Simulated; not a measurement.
Given this structure:

```
Hf O
1.0
     3.57677    0.00000    0.00000
     0.00000    3.57677    0.00000
     0.00000    0.00000    5.05832
Hf O
2 4
Cartesian
  0.0000 0.0000 0.0000
  1.7884 1.7884 2.5292
  0.0000 1.7884 1.5646
  1.7884 0.0000 1.2646
  1.7884 0.0000 4.0937
  0.0000 1.7884 3.7937
```

Say what kind of structure these coordinates give.

Answer. It has the composition HfO$_{2}$. The structure has Imm2 (No. 44) symmetry and a body-centred orthorhombic lattice. One cell contains 2 Hf, 4 O, 6 atoms in all. Hf is surrounded by eight O in a distorted cubic arrangement at 2.03 to 2.38 Å. The neighbours of O are four Hf in a distorted tetrahedral arrangement at 2.03 to 2.38 Å. Some metal-metal contacts may not be counted. The bonds build a three-dimensional framework.

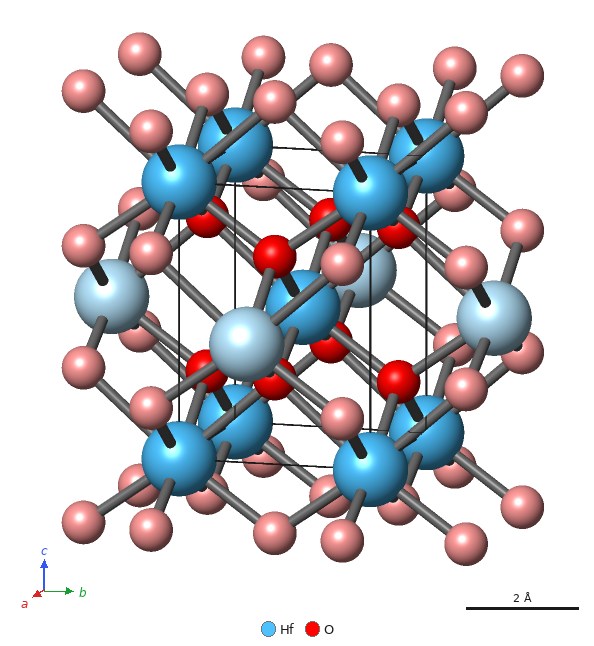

Ball-and-stick drawing of the structure, looking slightly off an axis. The edges of the conventional unit cell are marked. Every bond is drawn to its end, so some atoms lie outside the box, in fainter colours.

It goes back to a structure as deposited in the Crystallography Open Database. The cell was then strained or its atoms displaced on purpose. It was run through an electronic-structure code as a DFT input.

At this level of theory the run's own cell isn't at rest (compressed, at 8 GPa and forces up to 3.8 eV/Å), so its distances can differ from those at equilibrium, the more so the softer the solid.

Cost: the r2SCAN single point behind this (3 atoms in its input) needed 8 s (wall time) on 2 threads of virtual AMD Turin (Zen 5), with a peak memory of 0.51 GiB. The command was `dft run input.yaml --threads 2 --pin off --max-ram 5120MiB --backend cpu --events-out ev --progress --plain --runs-dir out`. The host was shared, so the time is rough. The program was a development build.
